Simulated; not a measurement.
Al2Cu: several calculations on one system

### Relaxation

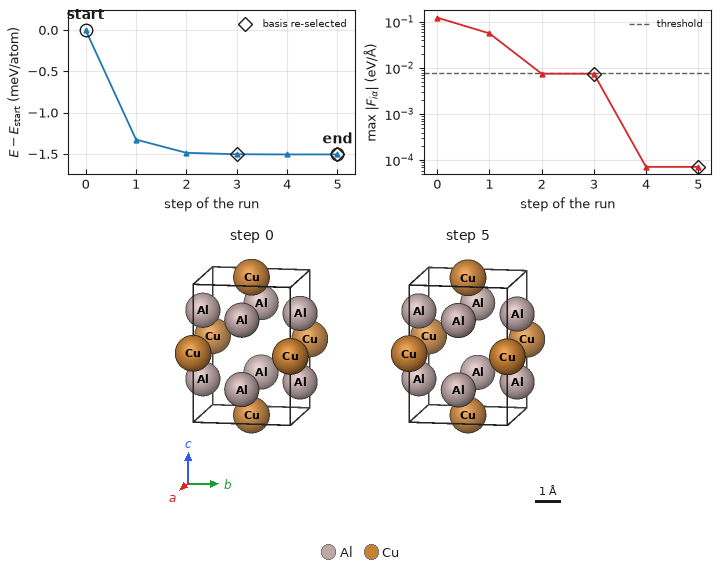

First and last geometry of a relaxation of solid Al2Cu (set up in Immm), with the history of the run. A spheres-only model of the cell of the calculation, seen slightly off an axis.

Case: uniaxial strain along a of +4.0 %; b, c and atoms relaxed.

These are results of DFT r2SCAN, scalar-relativistic, plane waves, PAW, not measurements.

Input
```yaml
crystal:
  lattice:
    - [2.981756442, 2.981756442, 0.0]
    - [-2.8384027669, 2.8384027669, 0.0]
    - [0.0, 0.0, 5.6768055338]
  atoms:
    - { symbol: Al, position: [0.5, 0.0, 0.2514204493] }
    - { symbol: Al, position: [0.0, 0.5, 0.2485795507] }
    - { symbol: Al, position: [0.0, 0.5, 0.7514204493] }
    - { symbol: Al, position: [0.5, 0.0, 0.7485795507] }
    - { symbol: Cu, position: [0.0, 0.0, 0.5] }
    - { symbol: Cu, position: [0.5, 0.5, 0.0] }
basis:
  ecutwfc: 500
kpoints:
  mp_grid: { grid: [10, 10, 6] }
hamiltonian:
  xc: r2scan
scf:
  occupations: { method: gaussian, width: 0.1 }
output:
  forces: true
  stress: true
  eigenvalues: true
  write_density: true
  write_potential: true
  elf: true
  volumetric_format: npy
relax:
  adjacent_minimum: "off"
  f_tol: 0.008
  max_steps: 40
  cell: { stress_tol: 0.015, fix: [a, angles] }
```

Command:
```bash
dft run input.yaml --threads 1 --pin off --max-ram 2560MiB --backend cpu --events-out ev --progress --plain --runs-dir out
```

What do the curves and the structures tell?

It converged. The largest moves relative to the cell, 0.008 Å, are those of Al1, Al2, Al3 and Al4. Al1 goes along +c. Cu stays in place. The volume changes by +0.6 %, with a unchanged at 4.217 Å, b 4.014 → 4.056 Å (+1.0 %), c 5.677 → 5.651 Å (−0.5 %). Some distances before and after: Al1–Al4 2.822 → 2.794 Å, Al1–Cu6 2.463 → 2.480 Å, Al1–Al2 2.911 → 2.926 Å, Al1–Cu5 2.537 → 2.529 Å. The space group stays Immm (No. 71). After 3 accepted moves (5 points after the start) the energy has fallen by 1.5 meV per atom. Largest force component: 0.12 eV/Å at the start, under 0.0001 eV/Å at the end. The pressure goes from −1.79 to −2.41 GPa. The SCF was repeated twice at an unchanged geometry on a basis and grid sized afresh for the cell, which shifted the energy by less than 0.05 meV per atom at most.

### Relaxation

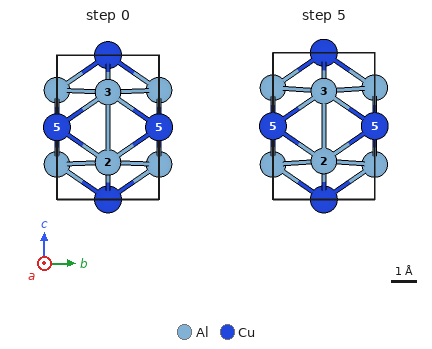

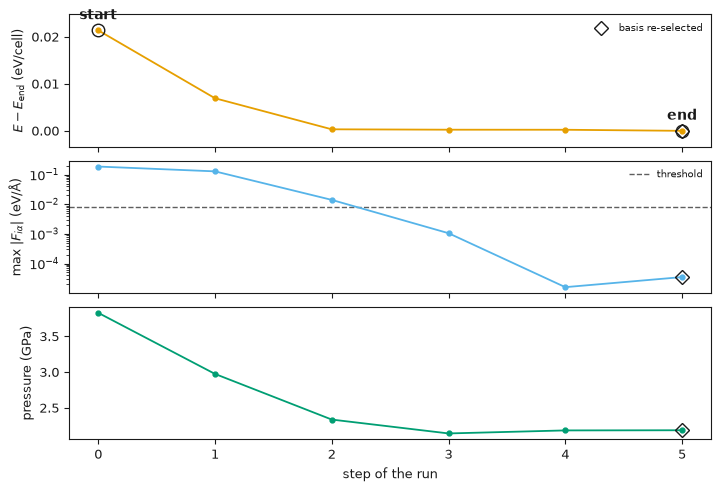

First and last geometry of a relaxation of a crystal of Al$_{2}$Cu (set up in Immm), with the history of the run. Style: ball-and-stick. Shown: the cell of the calculation, along the a axis.

Case: uniaxial strain along a of -6.0 %; b, c and atoms relaxed.

The calculation used DFT r2SCAN, scalar-relativistic, plane waves, PAW.

The input:
```yaml
crystal:
  lattice:
    - [2.6950490918, 2.6950490918, 0.0]
    - [-2.9100796044, 2.9100796044, 0.0]
    - [0.0, 0.0, 5.8201592089]
  atoms:
    - { symbol: Al, position: [0.5, 0.0, 0.2431144325] }
    - { symbol: Al, position: [0.0, 0.5, 0.2568855675] }
    - { symbol: Al, position: [0.0, 0.5, 0.7431144325] }
    - { symbol: Al, position: [0.5, 0.0, 0.7568855675] }
    - { symbol: Cu, position: [0.0, 0.0, 0.5] }
    - { symbol: Cu, position: [0.5, 0.5, 0.0] }
basis:
  ecutwfc: 500
kpoints:
  mp_grid: { grid: [10, 10, 6] }
hamiltonian:
  xc: r2scan
scf:
  occupations: { method: gaussian, width: 0.1 }
output:
  forces: true
  stress: true
  eigenvalues: true
  write_density: true
  write_potential: true
  elf: true
  volumetric_format: npy
relax:
  adjacent_minimum: "off"
  f_tol: 0.008
  max_steps: 40
  cell: { stress_tol: 0.015, fix: [a, angles] }
```

Run as
```bash
dft run input.yaml --threads 1 --pin off --max-ram 2560MiB --backend cpu --events-out ev --progress --plain --runs-dir out
```

What do the curves and the structures tell?

It converged. The largest moves relative to the cell, 0.029 Å, are those of Al1, Al2, Al3 and Al4. Al3 goes along −c. Cu stays in place. The drawn cell changes as follows: a unchanged at 3.811 Å, b 4.115 → 4.103 Å (−0.3 %), c 5.820 → 5.915 Å (+1.6 %); the volume changes by +1.3 %. Some distances before and after: Al1–Cu5 2.422 → 2.455 Å, Al1–Al4 2.830 → 2.819 Å, Al1–Cu6 2.497 → 2.489 Å. The space group stays Immm (No. 71). After 4 accepted moves (5 points after the start) the energy has fallen by 21.4 meV per cell of the calculation. The largest force component goes from 0.19 to under 0.0001 eV/Å. The pressure goes from 3.83 to 2.19 GPa. The SCF was repeated once at an unchanged geometry on a basis and grid sized afresh for the cell, which shifted the energy by 0.2 meV per cell of the calculation at most. Cost: 6.4 min on 1 thread of Intel(R) Xeon(R) Processor @ 2.70GHz, with other jobs on the host, peak memory 0.86 GiB.

| step | E − E(0), meV/atom | largest force component, eV/Å | pressure, GPa | volume, Å³/atom | note |
| --- | --- | --- | --- | --- | --- |
| 0 | 0.00 | 0.1875 | 3.83 | 15.215 |  |
| 1 | -2.41 | 0.1291 | 2.97 | 15.319 |  |
| 2 | -3.51 | 0.0141 | 2.34 | 15.398 |  |
| 3 | -3.52 | 0.0011 | 2.14 | 15.424 |  |
| 4 | -3.53 | 0.0000 | 2.19 | 15.418 |  |
| 5 | -3.56 | 0.0000 | 2.19 | 15.418 | same geometry, new basis |

### Series

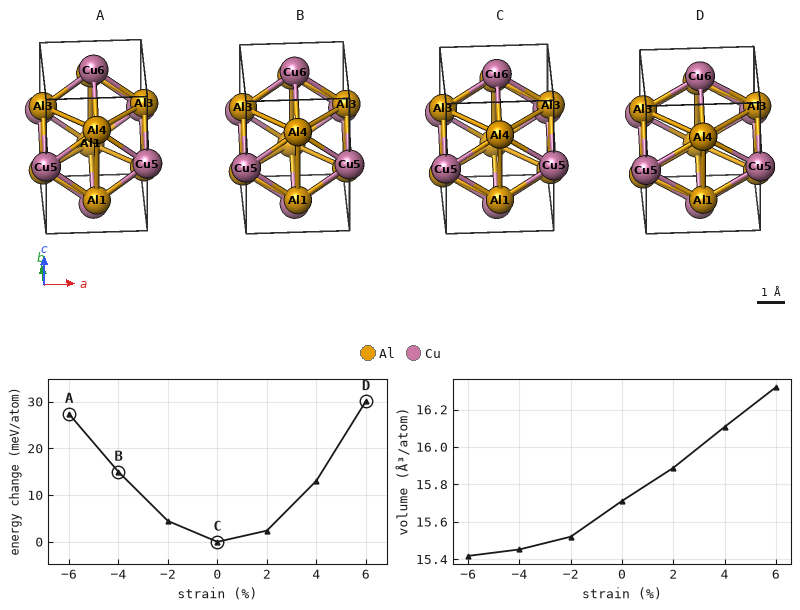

Members of a series of calculations on a crystal of Al2Cu (set up in Fm-3m), marked on the first curve. A ball-and-stick model of the cell of the calculation, seen from a free direction.

Method: DFT r2SCAN, scalar-relativistic, plane waves, PAW. Settings: plane-wave cutoff 500 eV; k-point mesh 10 × 10 × 6; occupations gaussian; smearing width 0.1 eV; no spin polarisation.

> Describe the series.

Uniaxial strain along a; b, c and atoms relaxed. A (strain −6.0 %): energy change 27.4 meV/atom, volume 15.42 Å³ per atom. B (strain −4.0 %): energy change 15.0 meV/atom, volume 15.45 Å³ per atom. C (strain 0.0 %): energy change 0.0 meV/atom, volume 15.71 Å³ per atom. D (strain 6.0 %): energy change 30.1 meV/atom, volume 16.32 Å³ per atom. The rest compares A with D. Cell: a 3.811 → 4.298 Å (+12.8 %), b 4.103 → 4.048 Å (−1.3 %), c 5.915 → 5.627 Å (−4.9 %). Volume +5.8 %. Among the bonded contacts that change: Al–Al 3.096 → 2.767 Å, Al–Al 2.804 → 2.953 Å, Al–Cu 2.455 → 2.556 Å.
